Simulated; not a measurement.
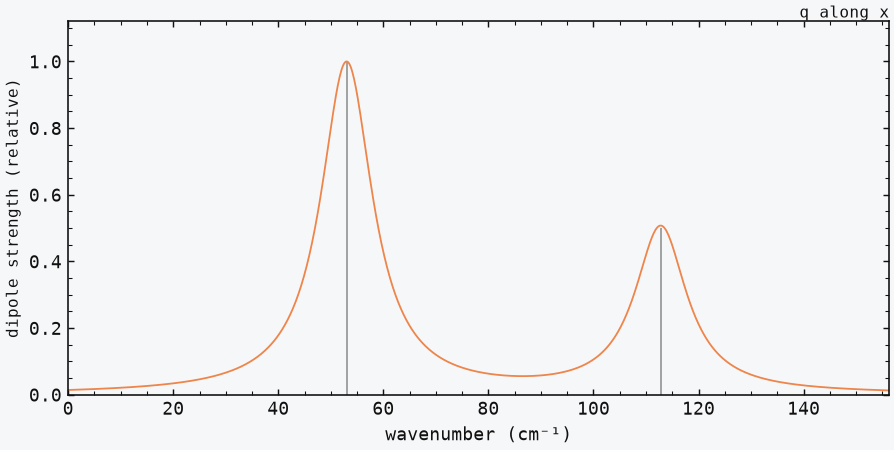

The figure shows the polar optical modes, transverse and longitudinal, approaching the zone centre along x. Lines are broadened by Lorentzians of 12 cm⁻¹ full width; the spectrum is scaled to its strongest line.

Calculation: optical phonons of an insulator on the approach to the zone centre along x, y and z with the field of polar modes, imaginary frequencies are negative; plane waves with PAW datasets. Level: PBE, no spin polarisation.

### For which of these solids was it computed?
A. KI, Pm-3m (No. 221), 42.6 Å³/atom
B. Li₂S, Fm-3m (No. 225), 15.8 Å³/atom
C. CsH, Pm-3m (No. 221), 27.1 Å³/atom

A, KI: strongest line at 53.0, highest clear line at 112.8 cm⁻¹. The others give: CsH, strongest line at 335.8, highest clear line at 671.6 cm⁻¹; Li₂S, strongest line at 306.8, highest clear line at 442.9 cm⁻¹.

For CsH, limits of the calculation: response not fully shown to be converged on the k mesh.

Timing: 3 timed runs behind this (PBE phonon) took 25 to 72 s of wall time each, on one thread of Arm Neoverse N1 (where recorded). Some hosts were shared with other jobs. The program was a development build.
